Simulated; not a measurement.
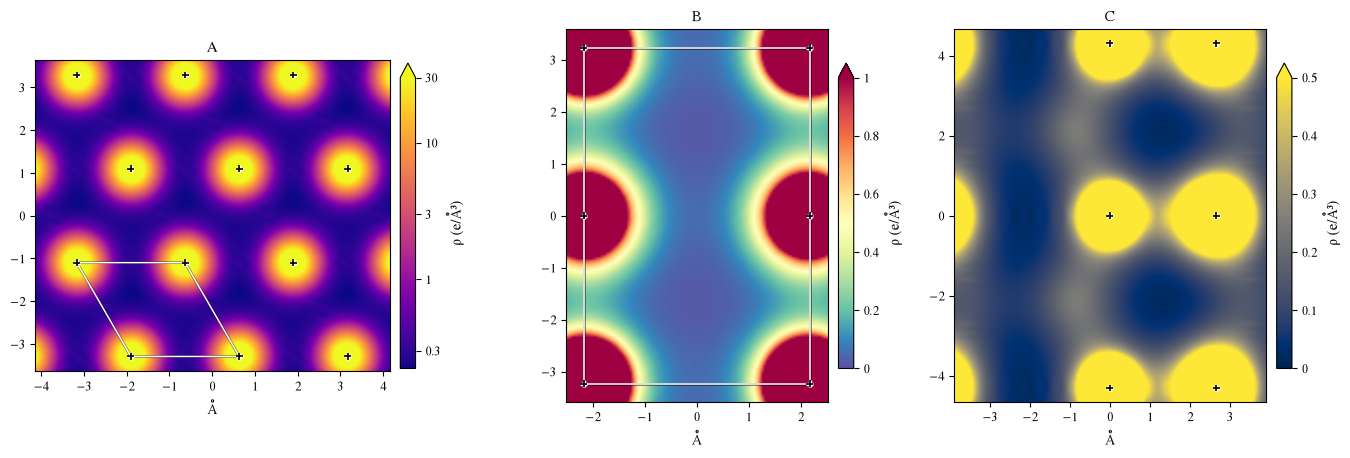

The valence charge density (pseudo) of 3 systems, each on a plane through atoms (crosses mark nuclei in the plane).

These are results of DFT PBEsol, scalar-relativistic, plane waves, PAW, not measurements.

System 1: BiTe, the (010) plane of the conventional cell. Space group Immm; changed on purpose from its base cell (strain -0.1000 x Voigt [0, 0, 0, 0, 0, 1], atoms carried along); computed without spin polarisation.

System 2: Cu, the (001) plane of the conventional cell. Space group P6₃/mmc; a structure from a database of computed crystals, not necessarily the ambient phase; changed on purpose from its base cell (strain -0.0050 x Voigt [0, 0, 1, 0, 0, 0], atoms carried along); computed without spin polarisation.

```yaml
crystal:
  lattice:
    - [2.53410, 0.00000, 0.00000]
    - [-1.26705, 2.19459, 0.00000]
    - [0.00000, 0.00000, 4.09201]
  atoms:
    - { symbol: Cu, position: [0.33333, 0.66667, 0.25000] }
    - { symbol: Cu, position: [0.66667, 0.33333, 0.75000] }
```

System 3: GaSb, the (11̄0) plane of the conventional cell. Space group P6₃mc; a cell that goes back to a database of computed crystals (as listed there, or changed since), not necessarily the ambient phase.

> Which map belongs to which system?

Panel A is system 2, Cu: the plane holds Cu. Cu–Cu (2.53 Å): ρ is about 0.31 e/Å³ halfway. Panel B is system 1, BiTe: the plane holds Bi and Te. Bi–Te (3.23 Å): ρ at the midpoint is about 0.21 e/Å³. Panel C is system 3, GaSb: the plane holds Ga and Sb. Ga–Sb (2.66 Å): ρ at the midpoint is about 0.42 e/Å³, with its minimum of 0.38 e/Å³ about 1.2 Å from Ga.

Wall-clock times: PBEsol cell relaxation (4 atoms), 38 s on 4 threads of Arm Neoverse V1; PBEsol single point (2 runs, 2 atoms), 25 to 85 s each on one thread of Intel Xeon at 2.5 GHz (Skylake/Cascade Lake). Launch command of the longest: `dft run input.yaml --threads 1 --pin off --max-ram 2560MiB --backend cpu --events-out ev --progress --plain --runs-dir out`. The times give a sense of scale, and aren't a controlled comparison. The hosts were shared, and the program was a development build.
